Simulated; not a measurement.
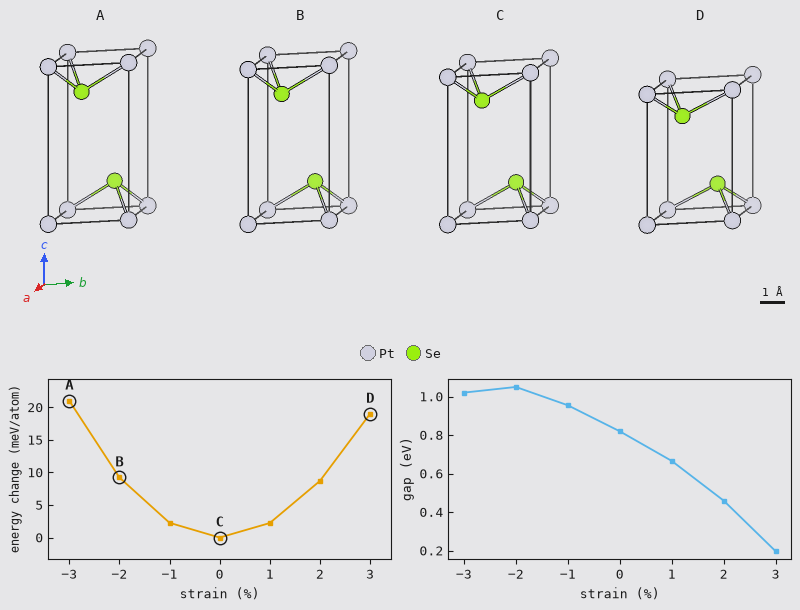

Members of a series of calculations on crystalline PtSe2 (set up in P-3m1), marked on the first curve. The picture is a ball-and-stick view of the cell of the calculation, seen slightly off an axis.

Method: DFT PBE, scalar-relativistic, plane waves, PAW. (plane-wave cutoff 420 eV; k-point mesh 12 × 12 × 4; occupations gaussian; smearing width 0.02 eV; no spin polarisation)

**Describe the series.**

Biaxial strain in the a–b plane, c and atoms relaxed. A (strain −3.0 %): energy change 21.0 meV/atom, volume 26.52 Å³ per atom, gap 1.02 eV. B (strain −2.0 %): energy change 9.2 meV/atom, volume 26.63 Å³ per atom, gap 1.05 eV. C (strain 0.0 %): energy change 0.0 meV/atom, volume 26.41 Å³ per atom, gap 0.82 eV. D (strain 3.0 %): energy change 19.0 meV/atom, volume 24.84 Å³ per atom, gap 0.20 eV. The rest compares A with D. Cell: a = b 3.639 → 3.864 Å (+6.2 %), c 6.938 → 5.763 Å (−16.9 %). Volume −6.3 %. Some distances before and after: Pt–Se 2.509 → 2.556 Å.

Limits of the set-up: layers or molecules are held without a dispersion correction, so any spacing between them is unreliable.

Wall time of the runs with 3 atoms in the input, where recorded: PBE single point, 7.7 s on one thread of Intel Xeon Platinum 8375C (Ice Lake); PBE cell relaxation (6 runs), 82 s to 2.2 min each on one thread of Intel Xeon Platinum 8259CL (Skylake/Cascade Lake). This isn't a like-for-like benchmark. The hosts were shared with other jobs. The program was a development build.
